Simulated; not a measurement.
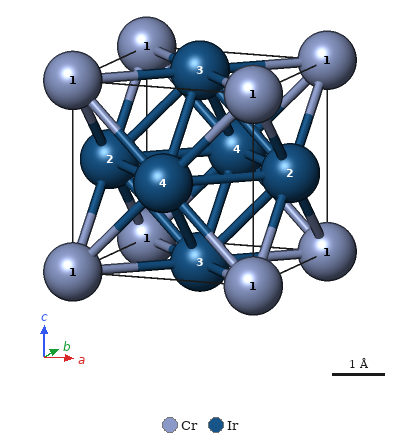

Figure 1. The structure as given in the input (ball-and-stick view of the cell of the calculation, seen slightly off an axis; atoms are numbered from 1 in the order of the input). An atom can appear more than once, as a periodic image.

## Run report: CrIr₃, single-point calculation (part 1 of 2)

The run: single-point calculation of CrIr₃ (Pm-3m, 4 atoms in the cell). Method and program: DFT, PBE, PAW with the program's default frozen-core files, scalar-relativistic, spin-polarised.

The structure derives from a Materials Project entry. It belongs to a series of runs on one base structure; here: free moments from the typed start, PAW files. Figures and captions count atoms from 1; the log counts them from 0 in places.

What the program printed
```
Engine: dft, aarch64-unknown-linux-gnu
Pseudopotentials: kind: paw
Pseudopotential: Cr, paw, valence charge 14, recommended cutoff 420 eV (normal), Cr.paw
Pseudopotential: Ir, paw, valence charge 17, recommended cutoff 420 eV (normal), Ir.paw
Functional definition: PBE
  parameter kappa = 0.804
  parameter beta = 0.06672455060314922
  exchange = pbe_x(kappa = kappa, mu = beta*pi^2/3)
  correlation = pbe_c(beta = beta)
Crystal: 4 atoms, lattice volume = 55.487 Å³
Basis set: ecut = 420 eV, 1045 PW (Γ), exchange–correlation on 54×54×54 points (8 copies of the dense FFT grid, shifted against one another)
Bands: 43, of which v1, the nominal top of the filled ones, is band 33 counted from 1 (32 counted from 0)
Symmetry: 48 space group operations
Space group: Pm-3m (ITA 221), of the structure as read, at distance tolerance 3.8e-5 Å
Magnetic group: BNS 221.92 (UNI 1594), of the structure as read, at distance tolerance 3.8e-5 Å
k-points: 35 of 729
Non-local potential: Cr, projectors of the file, l = 0: 3, l = 1: 2, l = 2: 3, l = 3: 1
Non-local potential: Ir, projectors of the file, l = 0: 3, l = 1: 2, l = 2: 2, l = 3: 1
PAW form: soft (Blöchl's): semilocal exchange-correlation on the pseudo side does not see the compensation charge
PAW one-centre angular grid: Cr, 590 points (default); XC on 64 Gauss nodes
PAW one-centre angular grid: Ir, 590 points (default); XC on 64 Gauss nodes
Initial density: superposition of atomic densities (chi_scale 0.1, normalization cell, long waves kept (reshape's long-wave potential 0.00 eV rms))
Starting moments: Σ|m| = 5.4 μB on 4 of 4 sites
Initial wavefunctions: pseudopotential atomic-orbital guess
Functional: x = pbe(κ = 0.804, μ = 0.2195149727645171), c = pbe(β = 0.06672455060314922)
SCF iter   1: F=—  HF=-39185.755068 eV  |F-HF|=—  |Δ(HF+E_count)|=         —  Δρ=1.37e-1 (↑4.83e-2 ↓1.37e-1)  dr2=1.17e1  dr2_m=2.93e0  M=-0.718 μB ∫|m|=2.646 μB  β_m=0.30  ethr=3.10e-3  ⟨swp⟩=5.3  Hψ=9785  notcnv=0  defer=29
preconditioner: auto → Kerker (q_TF=auto, 2.801 Å⁻¹)  [metal: Δε(μ)=0.018 eV  Ē_g=8.493 eV  σ=0.050 eV  W_gap=0.09  n_scr=18 (ndim 8)  ℏωp=28.6 eV  f_vac=0.000  D(μ)=3.17/eV (n_scr^D=26)]
spin=Collinear: Kerker preconditioning applied to the charge; magnetization (m = ρ↑ − ρ↓) channel mixes plain (no charge-response kernel on spin).
SCF iter   2: F=—  HF=-39185.069666 eV  |F-HF|=—  |Δ(HF+E_count)|=   6.85e-1  Δρ=6.73e-2 (↑6.73e-2 ↓2.17e-2)  dr2=4.90e0  dr2_m=4.19e-1  M=-1.285 μB ∫|m|=3.176 μB  β_m=0.30  ethr=3.10e-3  ⟨swp⟩=2.3  Hψ=5510  notcnv=0  defer=190
SCF iter   3: F=—  HF=-39184.742634 eV  |F-HF|=—  |Δ(HF+E_count)|=   3.27e-1  Δρ=4.43e-2 (↑3.22e-2 ↓4.43e-2)  dr2=1.12e0  dr2_m=4.85e-1  M=-1.039 μB ∫|m|=2.916 μB  β_m=0.30  ethr=3.10e-3  ⟨swp⟩=2.1  Hψ=3684  notcnv=0  defer=186
SCF iter   4: F=—  HF=-39184.507990 eV  |F-HF|=—  |Δ(HF+E_count)|=   2.35e-1  Δρ=2.20e-2 (↑2.20e-2 ↓1.43e-2)  dr2=1.11e-1  dr2_m=1.41e-1  M=-1.199 μB ∫|m|=2.987 μB  β_m=0.30  ethr=1.73e-3  ⟨swp⟩=2.1  Hψ=4704  notcnv=0  defer=194
SCF iter   5: F=—  HF=-39184.535449 eV  |F-HF|=—  |Δ(HF+E_count)|=   2.75e-2  Δρ=2.15e-2 (↑1.26e-2 ↓2.15e-2)  dr2=9.20e-2  dr2_m=1.41e-1  M=-1.127 μB ∫|m|=2.843 μB  β_m=0.30  ethr=1.71e-4  ⟨swp⟩=2.4  Hψ=5045  notcnv=0  defer=180
SCF iter   6: F=—  HF=-39184.550803 eV  |F-HF|=—  |Δ(HF+E_count)|=   1.54e-2  Δρ=1.43e-2 (↑1.43e-2 ↓7.63e-3)  dr2=5.51e-2  dr2_m=5.82e-2  M=-1.200 μB ∫|m|=2.827 μB  β_m=0.30  ethr=1.42e-4  ⟨swp⟩=2.0  Hψ=3541  notcnv=0  defer=178
SCF iter   7: F=—  HF=-39184.557360 eV  |F-HF|=—  |Δ(HF+E_count)|=   6.56e-3  Δρ=9.73e-3 (↑9.73e-3 ↓9.28e-3)  dr2=1.26e-3  dr2_m=4.58e-2  M=-1.180 μB ∫|m|=2.758 μB  β_m=0.30  ethr=8.48e-5  ⟨swp⟩=1.8  Hψ=2992  notcnv=0  defer=178
Mixer restart at iter 7: flushing history
spin-set hold released at iteration 7 (site moments contracting): the magnetisation degrees of freedom join the quasi-Newton model from the next iteration; the mixer history was flushed
SCF iter   8: F=—  HF=-39184.563243 eV  |F-HF|=—  |Δ(HF+E_count)|=   5.88e-3  Δρ=7.97e-3 (↑7.71e-3 ↓7.97e-3)  dr2=3.49e-4  dr2_m=3.12e-2  M=-1.180 μB ∫|m|=2.710 μB  β_m=0.50  ethr=1.93e-6  ⟨swp⟩=2.0  Hψ=4081  notcnv=0  defer=177
SCF iter   9: F=—  HF=-39184.576556 eV  |F-HF|=—  |Δ(HF+E_count)|=   1.33e-2  Δρ=4.84e-3 (↑4.84e-3 ↓1.97e-3)  dr2=3.47e-2  dr2_m=1.36e-3  M=-1.206 μB ∫|m|=2.551 μB  β_m=0.47  ethr=5.38e-7  ⟨swp⟩=2.5  Hψ=5629  notcnv=0  defer=177
SCF iter  10: F=—  HF=-39184.575832 eV  |F-HF|=—  |Δ(HF+E_count)|=   7.24e-4  Δρ=2.67e-3 (↑8.72e-4 ↓2.67e-3)  dr2=4.05e-3  dr2_m=1.30e-3  M=-1.176 μB ∫|m|=2.472 μB  β_m=0.73  ethr=5.38e-7  ⟨swp⟩=2.4  Hψ=5505  notcnv=0  defer=177
SCF iter  11: F=—  HF=-39184.576533 eV  |F-HF|=—  |Δ(HF+E_count)|=   7.01e-4  Δρ=1.68e-3 (↑4.08e-4 ↓1.68e-3)  dr2=1.68e-3  dr2_m=4.66e-4  M=-1.169 μB ∫|m|=2.431 μB  β_m=0.87  ethr=5.38e-7  ⟨swp⟩=2.2  Hψ=4443  notcnv=0  defer=177
SCF iter  12: F=—  HF=-39184.576731 eV  |F-HF|=—  |Δ(HF+E_count)|=   1.98e-4  Δρ=2.66e-4 (↑2.66e-4 ↓1.69e-4)  dr2=1.29e-4  dr2_m=3.43e-6  M=-1.167 μB ∫|m|=2.391 μB  β_m=0.93  ethr=5.38e-7  ⟨swp⟩=2.1  Hψ=4563  notcnv=0  defer=177
SCF iter  13: F=—  HF=-39184.576746 eV  |F-HF|=—  |Δ(HF+E_count)|=   1.59e-5  Δρ=6.71e-5 (↑3.45e-5 ↓6.71e-5)  dr2=5.73e-6  dr2_m=4.98e-7  M=-1.162 μB ∫|m|=2.383 μB  β_m=0.97  ethr=1.98e-7  ⟨swp⟩=1.2  Hψ=2862  notcnv=0  defer=177
SCF iter  14: F=—  HF=-39184.576749 eV  |F-HF|=—  |Δ(HF+E_count)|=   2.55e-6  Δρ=4.95e-5 (↑3.13e-5 ↓4.95e-5)  dr2=4.73e-6  dr2_m=1.09e-7  M=-1.162 μB ∫|m|=2.383 μB  β_m=0.94  ethr=8.82e-9  ⟨swp⟩=1.0  Hψ=2896  notcnv=0  defer=177
iter 15 met the thresholds in force, and the SCF goes on: an eigenvalue changes by 1.34 meV, over its tolerance of 0.50 meV (output.eigenvalues, Limitations)
SCF iter  15: F=-39184.576749 eV  HF=-39184.576749 eV  |F-HF|=5.77e-8  |Δ(HF+E_count)|=   2.42e-7  Δρ=5.35e-6 (↑3.56e-6 ↓5.35e-6)  dr2=5.59e-8  dr2_m=1.41e-9  M=-1.162 μB ∫|m|=2.383 μB  β_m=0.72  ethr=1.54e-10  ⟨swp⟩=11.2  Hψ=17365  notcnv=0
SCF iter  16: F=-39184.576749 eV  HF=-39184.576749 eV  |F-HF|=1.31e-10  |Δ(HF+E_count)|=   3.59e-9  Δρ=4.73e-7 (↑3.51e-7 ↓4.73e-7)  dr2=3.05e-10  dr2_m=3.29e-11  M=-1.162 μB ∫|m|=2.383 μB  ethr=8.60e-11  ⟨swp⟩=5.1  Hψ=12986  notcnv=0
SCF 1 converged in 16 iterations: F = -39184.576749 eV  dr2 = 3.05e-10
  greatest PAW one-centre occupation: 1.000 electrons in one spin orbital (limit 2), on the Cr atom at site 0 (counted from 0), in its partial waves of l = 0
```

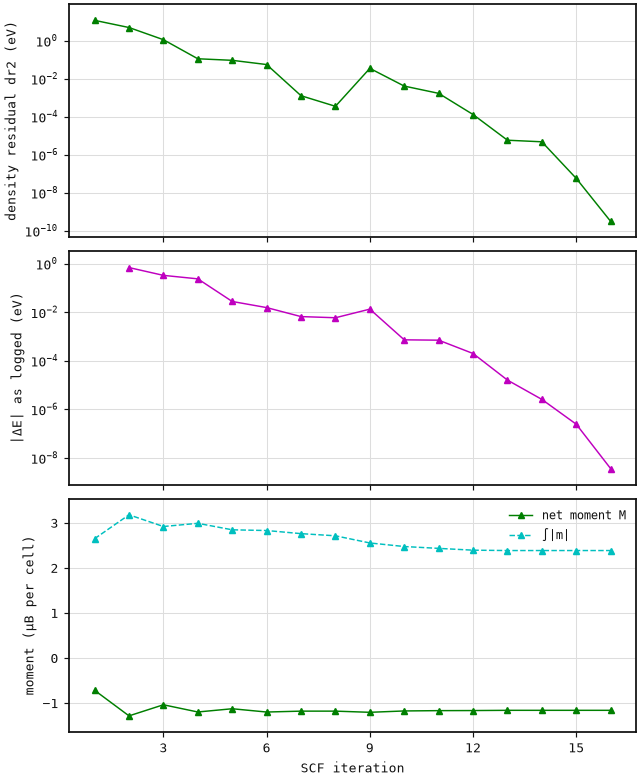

Figure 2. Convergence of the self-consistent field: density residual dr2, size of the energy change and magnetic moment against the SCF iteration. The residual comes down, with one marked jump up, by a factor of about 100, at step 9. The net moment goes from −0.7 to −1.2 μB per cell.

```
SCF converged after 16 iterations
an eigenvalue changed by more than its tolerance at an iteration that met the thresholds in force, so the SCF went on 1 time: the last check found none over its tolerance
Magnetization: -1.1623 μB (31.9189 up, 33.0811 down)
Absolute magnetization: 2.3829 μB (∫|ρ↑−ρ↓|, with the PAW one-centre terms)
Spin contamination: 0.3140 ħ² per cell (⟨S²⟩ above its minimum at these occupations)
Per-site moments (μB) at R_I (Å): [(-1.6867998779997102, 1.1125135020952208), (0.1820865385458924, 1.1125135020952208), (0.1820865385458924, 1.1125135020952208), (0.18208653854589285, 1.1125135020952208)]
Free energy (F): -39184.576749 eV
Harris-Foulkes:  -39184.576749 eV  (|F-HF|=1.31e-10)
Internal energy: -39184.544385 eV  (E = F + TS)
E sigma→0 (E₀):  -39184.560567 eV
Entropy (-TS):   -0.032363 eV (-8.091 meV/atom)
Fermi energy:    23.525882 eV
--- Per-component energies (eV) ---
  E_band       = -437.555731
  E_kinetic    = 2209.197929
  E_local      = -4492.085513  (includes V_loc(G=0)·N_el)
  E_nonlocal   = 296.248556
  E_hartree    = 1781.039872
  E_xc         = -943.886354
  E_vxc        = -1078.868784  (∫ρ·V_xc dr)
  E_paw        = -28864.808498  (= ΣΔE_a)
  E_vpaw       = -934.127931  (= ΣTr[D̂ρ^β])
  E_aug_tail   = 0.000525  (compensation charges beyond the density's cutoff)
  E_ewald      = -9170.250902
  E_smearing   = -0.032363  (= −TS)
  E_closure    = 0.000000  (closes the sum)
  Σ components = -39184.576749   (vs F -39184.576749, Δ=0.00e0)
--- Forces (eV/Å), atoms counted from 1 ---
  atom   1  Cr    -0.00000000     0.00000000     0.00000000
  atom   2  Ir     0.00000000    -0.00000000     0.00000000
  atom   3  Ir    -0.00000000    -0.00000000     0.00000000
  atom   4  Ir    -0.00000000    -0.00000000     0.00000000
  max |Σ_I F_I| component: 3.52e-29 eV/Å
--- Stress (GPa, compression-positive) ---
        1.309321       0.000000       0.000000
        0.000000       1.309321       0.000000
        0.000000       0.000000       1.309321
  P = ⅓ Tr σ = 1.3093 GPa (13.093 kbar)
--- Band table (eV; the first three rows and the last of 70) ---
  k-point 0 ↑: bands = ["-69.0674", "-68.9952", "-68.9952", "-47.4203", "-26.2201", "-26.2201", "-26.2201", "-25.8454", "-25.8454", "-25.8454", "-25.6564", "-25.6564", "-25.6564", "-18.7806", "-18.7806", "-18.7806", "13.3344", "16.0608", "16.9677", "16.9677", "17.1145", "17.1145", "17.1145", "20.8683", "20.8683", "20.8683", "23.1930", "23.1930", "24.8234", "25.4222", "25.4222", "25.4222", "25.6562", "25.6562", "25.7604", "25.7604", "25.7604", "25.9196", "25.9196", "25.9196", "34.0258", "34.0258", "35.4180"]
  k-point 1 ↑: bands = ["-69.0654", "-68.9971", "-68.9952", "-47.4203", "-26.2104", "-26.2104", "-26.2041", "-25.8483", "-25.8483", "-25.8464", "-25.6745", "-25.6635", "-25.6635", "-18.7826", "-18.7812", "-18.7812", "13.5118", "16.1832", "17.0213", "17.1232", "17.1804", "17.2300", "17.2300", "20.7462", "20.9201", "20.9201", "23.0109", "23.2245", "24.1431", "24.1431", "24.6192", "25.0233", "25.4228", "25.5263", "25.5263", "25.5421", "25.5785", "25.9197", "27.2945", "27.2945", "33.7665", "34.0505", "35.5290"]
  k-point 2 ↑: bands = ["-69.0600", "-69.0026", "-68.9952", "-47.4203", "-26.1839", "-26.1839", "-26.1577", "-25.8579", "-25.8579", "-25.8487", "-25.7260", "-25.6811", "-25.6811", "-18.7878", "-18.7829", "-18.7829", "14.0227", "16.5219", "17.1508", "17.3673", "17.5677", "17.5714", "17.5714", "20.4210", "21.0298", "21.0298", "22.4979", "22.8083", "22.8083", "23.2917", "23.5222", "24.0295", "24.9766", "24.9766", "25.1584", "25.4023", "25.4244", "25.9201", "28.9154", "28.9154", "33.2343", "33.6811", "35.2782"]
  k-point 34 ↓: bands = ["-68.9249", "-68.9227", "-68.9227", "-49.2070", "-26.2917", "-26.0223", "-26.0214", "-26.0214", "-25.5890", "-25.5890", "-25.5403", "-25.5403", "-25.5393", "-20.5355", "-20.5342", "-20.5342", "16.3478", "16.4745", "16.4745", "16.6866", "19.8706", "19.8706", "20.0227", "20.4237", "20.6378", "20.6378", "21.0784", "21.0784", "22.6300", "22.6300", "22.6781", "22.8003", "24.5428", "24.5428", "24.5919", "24.5919", "24.9378", "25.0912", "25.3530", "25.3530", "30.7279", "30.7279", "31.1684"]
--- Löwdin populations: 4 sites ---
  site symbol       q [e]    m [muB]
     0     Cr     13.9698    -1.7684
     1     Ir     16.7758     0.1969
     2     Ir     16.7758     0.1969
     3     Ir     16.7758     0.1969
  spilling = 0.010811 (of n_electrons = 65.000000)
```

Time and hardware: the run behind this (4 atoms in its input) took 12 s on 2 threads of Arm Neoverse V1, with a peak memory of 0.41 GiB. Launch command: `dft run input.yaml --threads 2 --pin off --max-ram 6144MiB --backend cpu --events-out ev --progress --plain --runs-dir out`. The host was shared, and the program was a development build.
